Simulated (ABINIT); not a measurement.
# Run report: AlCu, positron calculation (part 2 of 2)

Continued. System: AlCu (2 atoms in the cell). Method: Kohn-Sham DFT of a periodic cell, LDA, JTH PAW LDA v2.0, no spin polarisation (ABINIT 10.8.3); cutoff 598.65 eV, 6×6×6 k-mesh, cold smearing of 0.1 eV. The structure derives from a Materials Project entry. Some settings of this run were made unusual or wrong on purpose.

Geometry of the input (Å; fractional positions):
```
2.9975  0.0000  0.0000
0.0000  2.9975  0.0000
0.0000  0.0000  2.9975
Cu 0.5000  0.5000  0.5000
Al 0.0000  0.0000  0.0000
```

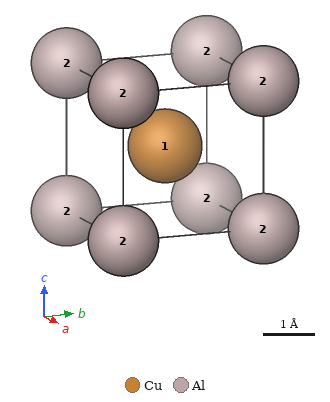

The input geometry (spheres-only view of the cell of the calculation, seen slightly off an axis; atoms are numbered from 1 in the order of the input). An atom can appear more than once, as a periodic image.

## The program's output, continued
```
 cartesian forces (eV/Angstrom) at end:
    1     -0.00000000000000    -0.00000000000000    -0.00000000000000
    2     -0.00000000000000    -0.00000000000000    -0.00000000000000
 frms,max,avg= 0.0000000E+00 0.0000000E+00   0.000E+00  0.000E+00  0.000E+00 e/A
 length scales=  1.889726125908  1.889726125908  1.889726125908 bohr
              =  1.000000000000  1.000000000000  1.000000000000 angstroms
 Fermi (or HOMO) energy (hartree) =   0.34472   Average Vxc (hartree)=  -0.40785
 Eigenvalues (hartree) for nkpt=  20  k points:
 kpt#   1, nband= 15, wtk=  0.00463, kpt=  0.0000  0.0000  0.0000 (reduced coord)
  -3.81559   -2.26503   -2.26503   -2.26503   -0.07869    0.16398    0.16398    0.20105
   0.20105    0.20105    0.48153    0.48153    0.48153    0.57918    0.57918
      occupation numbers for kpt#   1
   2.00000    2.00000    2.00000    2.00000    2.00000    2.00000    2.00000    2.00000
   2.00000    2.00000    0.00000    0.00000    0.00000    0.00000    0.00000
 prteigrs : prtvol=0 or 1, do not print more k-points.

--- !EnergyTerms
iteration_state     : {dtset: 1, }
comment             : Components of total free energy in Hartree
kinetic             :  1.18939285680525E+01
hartree             :  6.03318222562575E+01
xc                  : -3.85826341492744E+00
Ewald energy        : -1.00734980715717E+02
psp_core            :  3.84194365783159E+00
local_psp           : -1.40458672761115E+02
PAW spherical_terms : -3.12612940239521E+01
internal            : -2.00245516433571E+02
'-kT*entropy'       : -1.69021861056082E-05
total_energy        : -2.00245533335757E+02
total_energy_eV     : -5.44895855163175E+03
...

--- !EnergyTermsDC
iteration_state     : {dtset: 1, }
comment             : '"Double-counting" decomposition of free energy'
band_energy         : -1.87615416712272E+01
Ewald energy        : -1.00734980715717E+02
psp_core            :  3.84194365783159E+00
xc_dc               : -5.94779721914637E+01
PAW spherical_terms : -2.51129662209294E+01
internal            : -2.00245517141506E+02
'-kT*entropy'       : -1.69021861056082E-05
total_energy_dc     : -2.00245534043692E+02
total_energy_dc_eV  : -5.44895857089565E+03
...

--- !EnergyTermsWithPAWCore
iteration_state     : {dtset: 1, }
comment             : 'Components of total free energy, including PAW core contributions'
Total energy        : -1.89436797243708E+03
Total energy DC     : -1.89436797314502E+03
Total energy (eV)   : -5.15483785900013E+04
Total energy DC (eV): -5.15483786092652E+04
...

 Cartesian components of stress tensor (hartree/bohr^3)
  sigma(1 1)=  2.93851463E-04  sigma(3 2)=  0.00000000E+00
  sigma(2 2)=  2.93851463E-04  sigma(3 1)=  0.00000000E+00
  sigma(3 3)=  2.93851463E-04  sigma(2 1)=  0.00000000E+00

-Cartesian components of stress tensor (GPa)         [Pressure= -8.6454E+00 GPa]
- sigma(1 1)=  8.64540853E+00  sigma(3 2)=  0.00000000E+00
- sigma(2 2)=  8.64540853E+00  sigma(3 1)=  0.00000000E+00
- sigma(3 3)=  8.64540853E+00  sigma(2 1)=  0.00000000E+00

================================================================================
== DATASET  2 ==================================================================

--- !DatasetInfo
iteration_state: {dtset: 2, }
dimensions: {natom: 2, nkpt: 1, mband: 8, nsppol: 1, nspinor: 1, nspden: 1, mpw: 448, }
cutoff_energies: {ecut:  22.0, pawecutdg:  44.0, }
electrons: {nelect:   1.00000000E+00, charge:   0.00000000E+00, occopt:   1.00000000E+00, tsmear:   1.00000000E-02, }
meta: {optdriver: 0, ionmov: 0, optcell: 0, iscf: 17, paral_kgb: 0, }
...

 mkfilename : getden/=0, take file _DEN from output of DATASET   1.

 Exchange-correlation functional for the present dataset will be:
  LDA: Perdew-Wang 92 LSD fit to Ceperley-Alder data - ixc=7
  J.P.Perdew and Y.Wang, PRB 45, 13244 (1992)

 Real(R)+Recip(G) space primitive vectors, cartesian coordinates (Bohr,Bohr^-1):
 R(1)=  5.6644711  0.0000000  0.0000000  G(1)=  0.1765390  0.0000000  0.0000000
 R(2)=  0.0000000  5.6644711  0.0000000  G(2)=  0.0000000  0.1765390  0.0000000
 R(3)=  0.0000000  0.0000000  5.6644711  G(3)=  0.0000000  0.0000000  0.1765390
 Unit cell volume ucvol=  1.8175154E+02 bohr^3
 Angles (23,13,12)=  9.00000000E+01  9.00000000E+01  9.00000000E+01 degrees

 Coarse grid specifications (used for wave-functions):

 getcut: wavevector=  0.0000  0.0000  0.0000  ngfft=  24  24  24
         ecut(hartree)=     22.000   => boxcut(ratio)=   2.00667

 Fine grid specifications (used for densities):

 getcut: wavevector=  0.0000  0.0000  0.0000  ngfft=  36  36  36
         ecut(hartree)=     44.000   => boxcut(ratio)=   2.12839

--- Pseudopotential description ------------------------------------------------
- pspini: atom type   1  psp file is ./Cu.LDA_PW-JTH.xml
 Pseudopotential format is: paw10
 basis_size (lnmax)=  6 (lmn_size= 18), orbitals=   0   0   1   1   2   2
 Spheres core radius: rc_sph= 2.00090475
 Shapefunction is SIN type: shapef(r)=[sin(pi*r/rshp)/(pi*r/rshp)]**2
 Radius for shape functions =  1.80603571
 Compensation charge density is not taken into account in XC energy/potential

- pspini: atom type   2  psp file is ./Al.LDA_PW-JTH.xml
 Pseudopotential format is: paw10
 basis_size (lnmax)=  4 (lmn_size=  8), orbitals=   0   0   1   1
 Spheres core radius: rc_sph= 1.90363307
 Shapefunction is SIN type: shapef(r)=[sin(pi*r/rshp)/(pi*r/rshp)]**2
 Radius for shape functions =  1.60786206
 Compensation charge density is not taken into account in XC energy/potential

--------------------------------------------------------------------------------

================================================================================

--- !BeginCycle
iteration_state: {dtset: 2, }
solver: {iscf: 17, nstep: 75, nline: 10, wfoptalg: 10, }
tolerances: {toldfe: 1.00E-07, }
...

     iter   Etot(hartree)      deltaE(h)  residm     nres2
 ETOT  1  -200.65565984258    -2.007E+02 7.762E+00 3.654E-01
 ETOT  2  -200.66004338120    -4.384E-03 8.667E-02 8.898E-02
 ETOT  3  -200.66004366305    -2.819E-07 3.334E-02 9.591E-04
 ETOT  4  -200.66004366303     2.012E-11 5.712E-02 2.625E-04
 ETOT  5  -200.66004366303     1.705E-12 8.560E-02 7.359E-06

 At SCF step    5, etot is converged :
  for the second time, diff in etot=  1.705E-12 < toldfe=  1.000E-07

--- !ResultsGS
iteration_state: {dtset: 2, }
comment   : Summary of ground state results
lattice_vectors:
- [  5.6644711,   0.0000000,   0.0000000, ]
- [  0.0000000,   5.6644711,   0.0000000, ]
- [  0.0000000,   0.0000000,   5.6644711, ]
lattice_lengths: [   5.66447,    5.66447,    5.66447, ]
lattice_angles: [ 90.000,  90.000,  90.000, ] # degrees, (23, 13, 12)
lattice_volume:   1.8175154E+02
convergence: {deltae:  1.705E-12, res2:  7.359E-06, residm:  8.560E-02, diffor:  0.000E+00, }
etotal    :  -2.00660044E+02
entropy   :   0.00000000E+00
fermie    :  -4.14509619E-01
cartesian_stress_tensor: null
pressure_GPa: null
xred      :
- [  5.0000E-01,   5.0000E-01,   5.0000E-01, Cu]
- [  0.0000E+00,   0.0000E+00,   0.0000E+00, Al]
cartesian_forces: null
force_length_stats: {min: null, max: null, mean: null, }
...

 Integrated electronic density in atomic spheres:
 ------------------------------------------------
 Atom  Sphere_radius  Integrated_density
    1        2.00090          0.13763606
    2        1.90363          0.02838725

--------------------------------------------------------------------------------
 Results for electron-positron annihilation:

2 computations of positron lifetime have been performed (with different enhancement factors).

########## Lifetime computation 1

 # Zero-positron density limit of Arponen and Pajanne provided by Boronski & Nieminen
   Ref.: Boronski and R.M. Nieminen, Phys. Rev. B 34, 3820 (1986)
 # Enhancement factor of Boronski & Nieminen
   Ref.: Boronski and R.M. Nieminen, Phys. Rev. B 34, 3820 (1986)

 Positron lifetime                         (ps)   =  1.28343871E+02
 Positron lifetime with IPM for core elec. (ps)   =  1.30125326E+02
 Annihilation rate                         (ns-1) =  7.79156799E+00
 Annihilation rate with IPM for core elec. (ns-1) =  7.68489909E+00

 Annihilation rate core/valence decomposition:
   Core    contribution to ann.rate          (ns-1) =  4.25829700E-01
   Valence contribution to ann.rate          (ns-1) =  7.36573829E+00
   Core    contribution to ann.rate with IPM (ns-1) =  3.01884294E-01
   Valence contribution to ann.rate with IPM (ns-1) =  7.38301480E+00

 Annihilation rate PAW decomposition:
   Plane-wave contribution to ann.rate          (ns-1) =  6.92959581E+00
   Plane-wave valence contribution to ann.rate  (ns-1) =  6.87462275E+00
   On-site core contribution to ann.rate        (ns-1) =  3.70856649E-01
   On-site valence contribution to ann.rate     (ns-1) =  4.91115540E-01
   Plane-wave contribution to ann.rate with IPM (ns-1) =  6.90695147E+00
   Plane-wave core contrb. to ann.rate with IPM (ns-1) =  1.72561835E-02

########## Lifetime computation 2

 # Zero-positron density limit of Arponen and Pajanne provided by Boronski & Nieminen
   Ref.: Boronski and R.M. Nieminen, Phys. Rev. B 34, 3820 (1986)
 # Enhancement factor of Boronski & Nieminen IN THE RPA LIMIT
   Ref.: Boronski and R.M. Nieminen, Phys. Rev. B 34, 3820 (1986)

 Positron lifetime                         (ps)   =  1.19792272E+02
 Positron lifetime with IPM for core elec. (ps)   =  1.21323825E+02
 Annihilation rate                         (ns-1) =  8.34778393E+00
 Annihilation rate with IPM for core elec. (ns-1) =  8.24240415E+00

 Annihilation rate core/valence decomposition:
   Core    contribution to ann.rate          (ns-1) =  4.27495372E-01
   Valence contribution to ann.rate          (ns-1) =  7.92028856E+00
   Core    contribution to ann.rate with IPM (ns-1) =  3.01884294E-01
   Valence contribution to ann.rate with IPM (ns-1) =  7.94051985E+00

 Annihilation rate PAW decomposition:
   Plane-wave contribution to ann.rate          (ns-1) =  7.48728766E+00
   Plane-wave valence contribution to ann.rate  (ns-1) =  7.43064146E+00
   On-site core contribution to ann.rate        (ns-1) =  3.70849171E-01
   On-site valence contribution to ann.rate     (ns-1) =  4.89647106E-01
   Plane-wave contribution to ann.rate with IPM (ns-1) =  7.46544877E+00
   Plane-wave core contrb. to ann.rate with IPM (ns-1) =  1.72561835E-02

      (*) IPM=Independent particle Model

================================================================================

 ----iterations are completed or convergence reached----

 Mean square residual over all n,k,spin=   10.717E-03; max=  85.604E-03
 reduced coordinates (array xred) for    2 atoms
       0.500000000000      0.500000000000      0.500000000000
       0.000000000000      0.000000000000      0.000000000000
 rms dE/dt=  0.0000E+00; max dE/dt=  0.0000E+00; dE/dt below (all hartree)
    1       0.000000000000      0.000000000000      0.000000000000
    2       0.000000000000      0.000000000000      0.000000000000

 cartesian coordinates (angstrom) at end:
    1      1.49875450000000     1.49875450000000     1.49875450000000
    2      0.00000000000000     0.00000000000000     0.00000000000000
 length scales=  1.889726125908  1.889726125908  1.889726125908 bohr
              =  1.000000000000  1.000000000000  1.000000000000 angstroms
 Fermi (or HOMO) energy (hartree) =  -0.41451   Average Vxc (hartree)=  -0.34185
 Eigenvalues (hartree) for nkpt=   1  k points:
 kpt#   1, nband=  8, wtk=  1.00000, kpt=  0.0000  0.0000  0.0000 (reduced coord)
  -0.41451    0.02293    0.02293    0.21585    0.21585    0.21585    0.61994    0.62823

--- !EnergyTerms
iteration_state     : {dtset: 2, }
comment             : Components of total free energy in Hartree
kinetic             :  1.29191918349980E-01
local_psp           : -3.83569708624474E-01
PAW spherical_terms :  3.80262863173155E-02
positronic          : -2.16351503957192E-01
electronic          : -2.00245534043692E+02
electron_positron_interaction: -1.98874847143934E-01
total_energy        : -2.00660760394793E+02
total_energy_eV     : -5.46025745551497E+03
...

--- !EnergyTermsDC
iteration_state     : {dtset: 2, }
comment             : '"Double-counting" decomposition of free energy'
band_energy         : -4.14509619337862E-01
PAW spherical_terms :  0.00000000000000E+00
electron_positron_dc:  1.98874847143932E-01
positronic          : -2.15634772193944E-01
electronic          : -2.00245534043692E+02
electron_positron_interaction: -1.98874847143934E-01
total_energy_dc     : -2.00660043663030E+02
total_energy_dc_eV  : -5.46023795225013E+03
...

== END DATASET(S) ==============================================================
================================================================================

 -outvars: echo values of variables after computation  --------
            acell      1.8897261259E+00  1.8897261259E+00  1.8897261259E+00 Bohr
           etotal1    -2.0024553404E+02
           etotal2    -2.0066004366E+02
            fcart1    -0.0000000000E+00 -0.0000000000E+00 -0.0000000000E+00
                      -0.0000000000E+00 -0.0000000000E+00 -0.0000000000E+00
            fcart2     9.9999999999E+99  9.9999999999E+99  9.9999999999E+99
                       9.9999999999E+99  9.9999999999E+99  9.9999999999E+99
            rprim      2.9975090000E+00  0.0000000000E+00  0.0000000000E+00
                       0.0000000000E+00  2.9975090000E+00  0.0000000000E+00
                       0.0000000000E+00  0.0000000000E+00  2.9975090000E+00
           strten1     2.9385146307E-04  2.9385146307E-04  2.9385146307E-04
                       0.0000000000E+00  0.0000000000E+00  0.0000000000E+00
           strten2     9.9999999999E+99  9.9999999999E+99  9.9999999999E+99
                       9.9999999999E+99  9.9999999999E+99  9.9999999999E+99
           xangst      1.4987545000E+00  1.4987545000E+00  1.4987545000E+00
                       0.0000000000E+00  0.0000000000E+00  0.0000000000E+00
             xred      5.0000000000E-01  5.0000000000E-01  5.0000000000E-01
                       0.0000000000E+00  0.0000000000E+00  0.0000000000E+00
 Calculation completed.
```

## What the run reported

```tsv
quantity	value
outcome	converged
space group (tolerance 0.01 Å)	Pm-3m (221)
electrons treated	22
free energy	−5448.9586 eV
positron lifetime (one of the program's estimates)	119.8 ps
Fermi energy	9.380 eV
gap on the k-point mesh	none (metallic)
pressure	−8.65 GPa
largest force (length of the vector)	under 0.001 eV/Å
```

## Diagnosis

Some settings of this run were drawn to be unusual or wrong (occopt2 set to 1 (from 2); nband2 set to 8 (from 1); occ2 removed). It converged; results that depend on the unusual settings are not reference values. Points of doubt noted for this run: PAW basis incomplete for positron.

Hardware: one thread of Arm Neoverse V2. The host was shared with other jobs.
